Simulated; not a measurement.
Take the following structure.

```yaml
crystal:
  lattice:
    - [5.67096, 0.00000, -3.40266]
    - [-2.86774, -4.92985, -3.35949]
    - [-2.86774, 4.92985, -3.35949]
  atoms:
    - { symbol: C, position: [0.42468, 0.28641, 0.67558] }
    - { symbol: C, position: [0.66308, 0.02414, 0.66468] }
    - { symbol: C, position: [0.90432, 0.76444, 0.65559] }
    - { symbol: C, position: [0.42285, 0.53579, 0.42484] }
    - { symbol: C, position: [0.17257, 0.53452, 0.67311] }
    - { symbol: C, position: [0.67380, 0.28684, 0.42688] }
    - { symbol: C, position: [0.92303, 0.03333, 0.42563] }
    - { symbol: C, position: [0.42785, 0.78715, 0.17710] }
    - { symbol: C, position: [0.17426, 0.78604, 0.42813] }
    - { symbol: C, position: [0.67212, 0.53538, 0.17527] }
    - { symbol: C, position: [0.92992, 0.30242, 0.19083] }
    - { symbol: C, position: [0.42538, 0.03404, 0.92568] }
    - { symbol: C, position: [0.16586, 0.02035, 0.16653] }
    - { symbol: C, position: [0.65481, 0.76530, 0.90690] }
    - { symbol: C, position: [0.91514, 0.52774, 0.91690] }
    - { symbol: C, position: [0.18792, 0.30132, 0.93137] }
    - { symbol: C, position: [0.58730, 0.19882, 0.58923] }
    - { symbol: C, position: [0.82794, 0.93887, 0.57991] }
    - { symbol: C, position: [0.08251, 0.69452, 0.58540] }
    - { symbol: C, position: [0.59108, 0.45349, 0.34334] }
    - { symbol: C, position: [0.34094, 0.45295, 0.59245] }
    - { symbol: C, position: [0.84466, 0.20894, 0.34738] }
    - { symbol: C, position: [0.09167, 0.95263, 0.35079] }
    - { symbol: C, position: [0.58482, 0.69546, 0.08519] }
    - { symbol: C, position: [0.34238, 0.70361, 0.34419] }
    - { symbol: C, position: [0.84213, 0.45744, 0.09639] }
    - { symbol: C, position: [0.08273, 0.20555, 0.08544] }
    - { symbol: C, position: [0.57902, 0.93936, 0.83008] }
    - { symbol: C, position: [0.35143, 0.95387, 0.09481] }
    - { symbol: C, position: [0.81636, 0.67516, 0.81801] }
    - { symbol: C, position: [0.09363, 0.45647, 0.84311] }
    - { symbol: C, position: [0.34523, 0.20828, 0.84641] }
    - { symbol: N, position: [0.00000, 0.00000, 0.00000] }
```

> What crystal do these data define?

Formula: C32N. The atoms as placed leave only P1. The cell holds 33 atoms (32 C, 1 N), Z = 1. Around each N lie two C in a bent arrangement at 1.44 to 1.45 Å. The contacts within bonding distance build C32N layers parallel to (111).

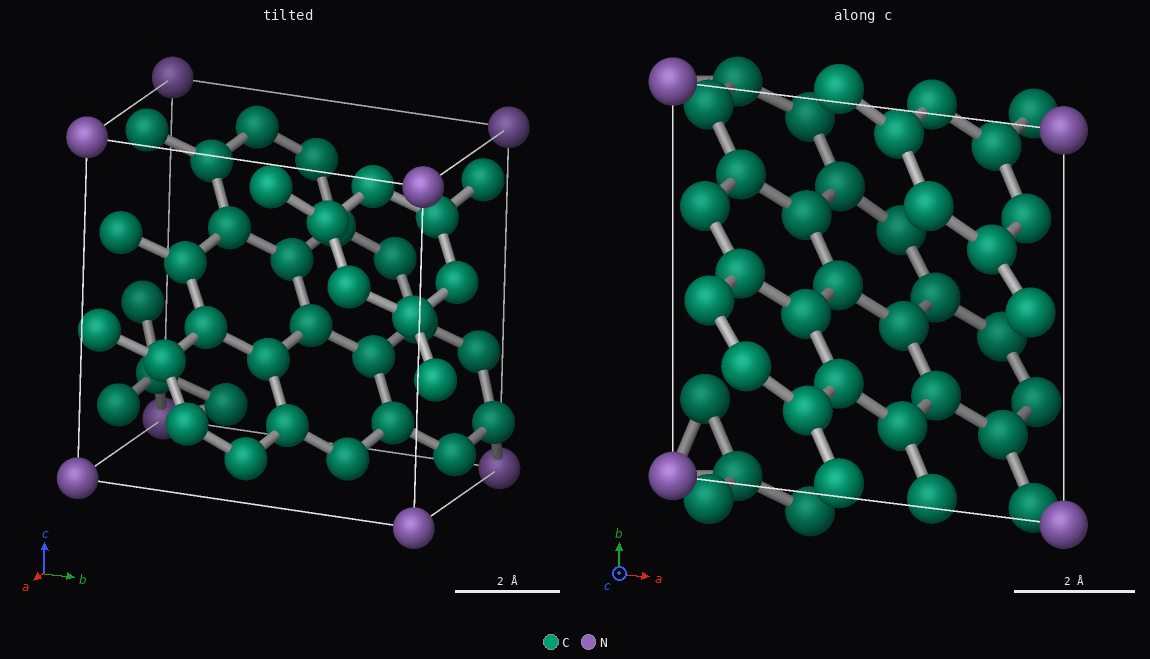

The figure gives a ball-and-stick picture of the atoms, viewed slightly off an axis and along the c axis. The lines enclose the simulation cell; boundary atoms appear with their images.

Origin of the cell: a structure listed in the Materials Project, repeated into a supercell with a point defect put in. Later steps of the study changed the cell or its atoms. The atoms were relaxed in a fixed cell with DFT PBE+D3(BJ), scalar-relativistic, plane waves, PAW.

A run of the PBE+D3(BJ) relaxation behind this (33 atoms in its input) took 67 s on 4 threads of Intel Xeon 6975P-C (Granite Rapids), with a peak memory of 0.94 GiB. Launch command: `dft run input.yaml --threads 4 --pin off --max-ram 8192MiB --backend cpu --events-out ev --progress --plain --runs-dir out`. The host was shared, so the time is rough. The program was a development build.
